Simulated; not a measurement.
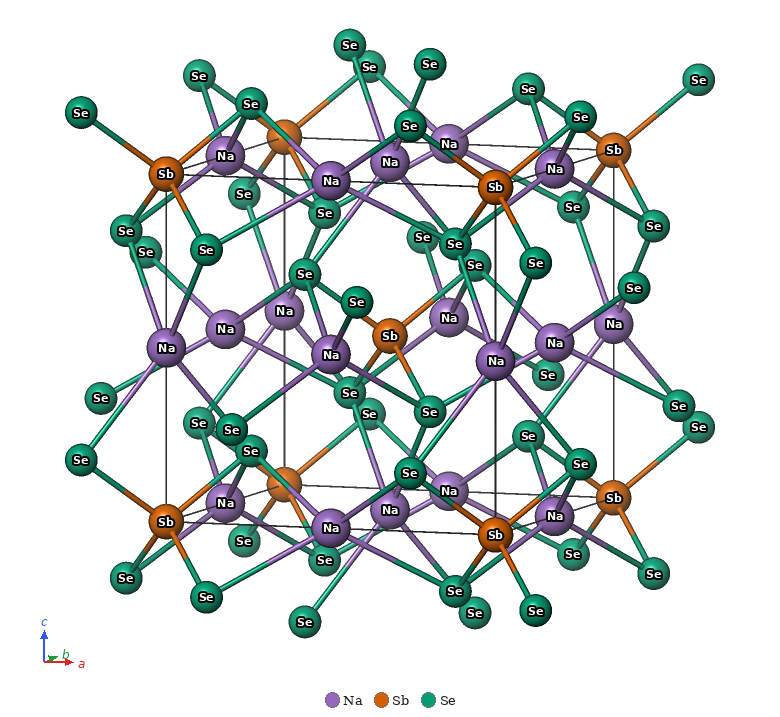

Na₃SbSe₄ (space group I-43m, No. 217): a calculation's input that goes back to an entry of the Crystallography Open Database (an earlier step may have relaxed or displaced it).

Bonds are taken as Na–Se below 3.3 Å and Sb–Se below 2.8 Å. Simplification: prune 0- and 1-connected atoms, fold 2-connected ones into links.

### What kind of net remains, and which atoms are its nodes?

A trinodal (4,4,4)-connected, three-periodic net: Sb is a 4-connected node; Se is a 4-connected node; Na is a 4-connected node, in the ratio 1:4:3.

### Is the net interpenetrated?

Two identical nets interpenetrate without a bond between them.

### How many nodes does the smallest cycle have?

Four.

### Give the first five terms of the coordination sequence (nodes one, two, three … edges away).

Sb: 4, 6, 12, 30, 48; Se: 4, 9, 18, 33, 57; Na: 4, 10, 20, 38, 60.

The simplified net, drawn on the atoms' positions. Nodes are coloured by element. Short stubs are edges that leave the cut-out.

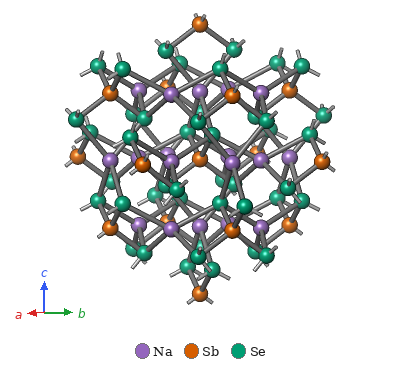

Cost: the PBE single point behind this (16 atoms in its input) took 11 s on 4 threads (processor not recorded). Command: `dft run input.yaml --threads 4 --pin off --max-ram 5120MiB --backend cpu --events-out ev --progress --plain --runs-dir out`. The program was a development build.
